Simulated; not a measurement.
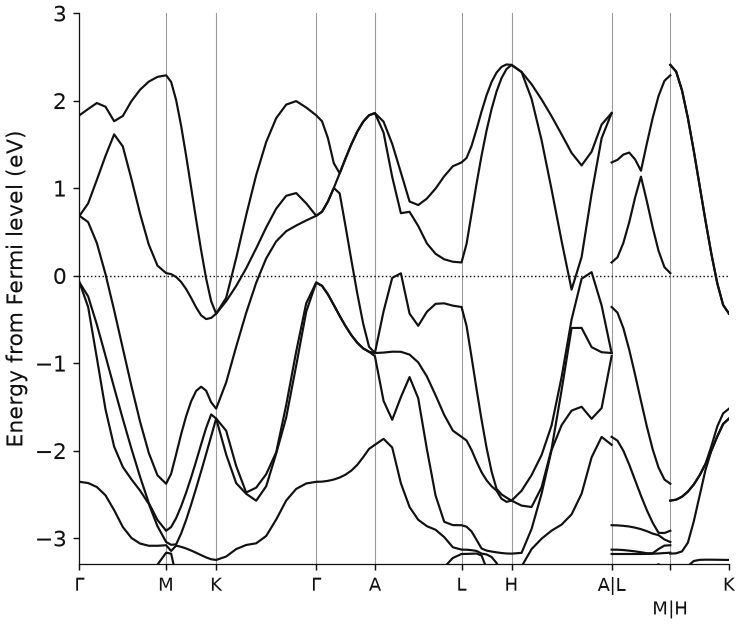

Band structure. Energies are counted from the Fermi level.

Q: Which system does the plot belong to?
A. Ru₂Al₃, space group I4/mmm, 5 atoms in the primitive cell (a = 3.078 Å, c = 14.286 Å (tetragonal axes)); PBEsol
B. CdI2-type PdTe₂, space group P-3m1 (No. 164), 3 atoms in the cell, relaxed with r2SCAN+rVV10 (a = 4.054 Å, c = 5.183 Å (hexagonal axes)); PBE
C. fcc Ir, space group Fm-3m (No. 225), 1 atom in the primitive cell (cubic a = 3.831 Å); r2SCAN

A: B. A metal: bands cross the Fermi level along this path. A hexagonal (primitive) lattice: the path Γ–M–K–Γ–A–L–H–A|L–M|H–K runs through the special points of its Brillouin zone.

Computed with an electronic-structure code: PBE, built-in PAW set, no spin polarisation, no spin-orbit coupling, 12×12×6 k mesh, 420 eV cutoff, Fermi-Dirac smearing of 0.02 eV.

Spin-orbit coupling is left out, which matters for Te. The cell was built by a generator and needn't be a form met in nature. Bands are joined in order of energy, so crossings between the computed points show as kinks or gaps.

Run times: 3 timed runs behind this took 2.6 to 6.8 s of wall time each, on 2 to 4 threads of various Arm Neoverse and Intel Xeon processors. The hosts were shared, so the times are rough. The program was a development build.
